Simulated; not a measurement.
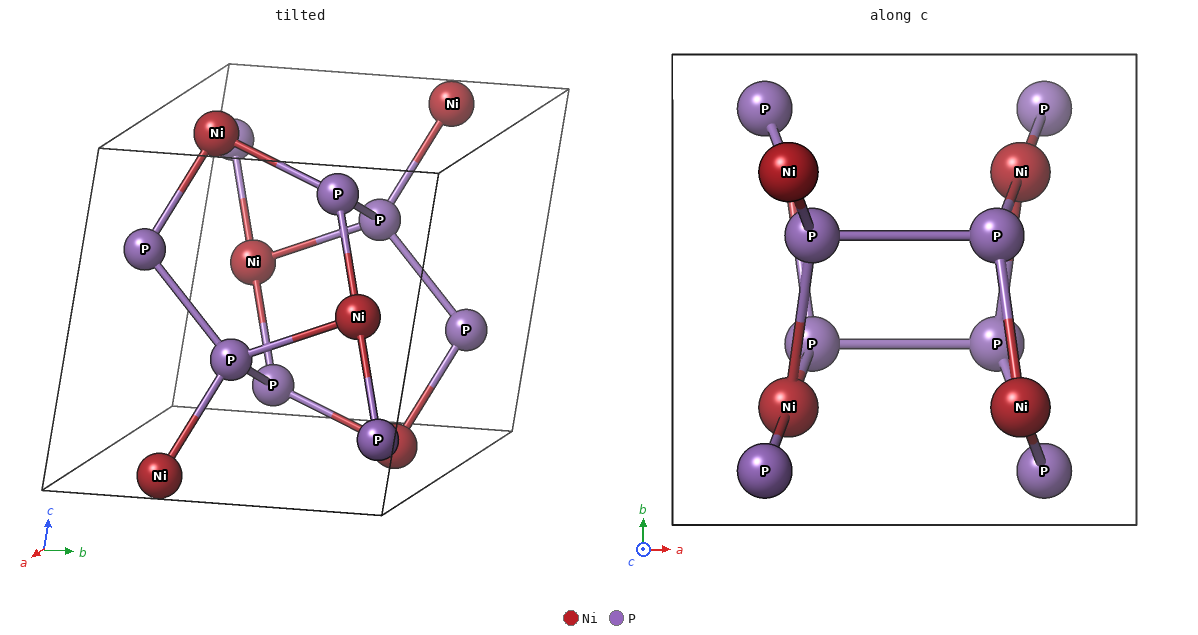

Structure drawing (ball-and-stick), viewed slightly off an axis and along the c axis. Lines trace the edges of the conventional unit cell. Cell: a = 6.31 Å, b = 5.57 Å, c = 5.58 Å, α = 90.00°, β = 119.56°, γ = 90.00°.

Provenance: a structure as deposited in the Crystallography Open Database, scaled to 97.5 % of the listed volume; not relaxed. It went into a calculation with the program.

### Summary of the structure:

The solid is NiP₂. Space group C2/c (No. 15), lattice base-centred monoclinic. The cell holds 12 atoms (4 Ni, 8 P), Z = 4. Ni is linked to four P in a square planar arrangement at about 2.2 Å. Around each P lie two Ni and two P in a distorted tetrahedral arrangement (about 2.2 Å to Ni, 2.2 Å to P). The bonds build a three-dimensional framework.

Electronic-structure method: DFT, PAW plane waves, HSE06. Parameters: wavefunction cutoff 420 eV, k-points about 0.54 Å⁻¹ apart, Fermi-Dirac smearing of 0.018 eV, no spin polarisation (a spin-restricted run, not always the ground state).

### Classify it as metallic or gapped, with the value.

A semiconductor at this level, with a gap of 1.78 eV on the k-mesh.

### What does a Bader analysis give?

Ni +0.15 e; P -0.07 e.

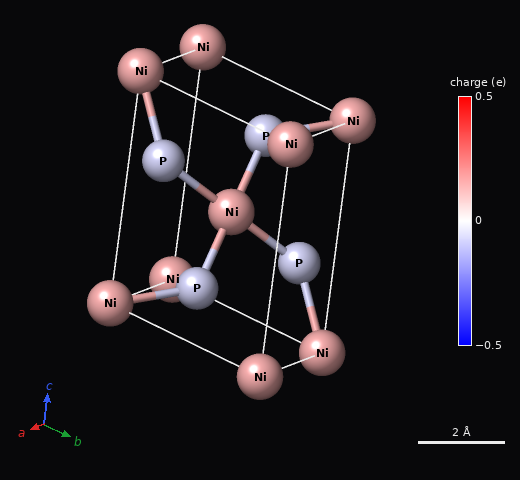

The atoms coloured by those charges. The run's cell of 6 atoms is drawn, so axes and origin can differ from the first picture.

### Is this the optimised geometry for these settings?

No. The largest force is 0.02 eV/Å. The pressure is 2.5 GPa, so the cell would expand.

Cost: the run behind this (6 atoms in its input) took 66 s of wall time on 2 threads (processor not recorded). The program was a development build.
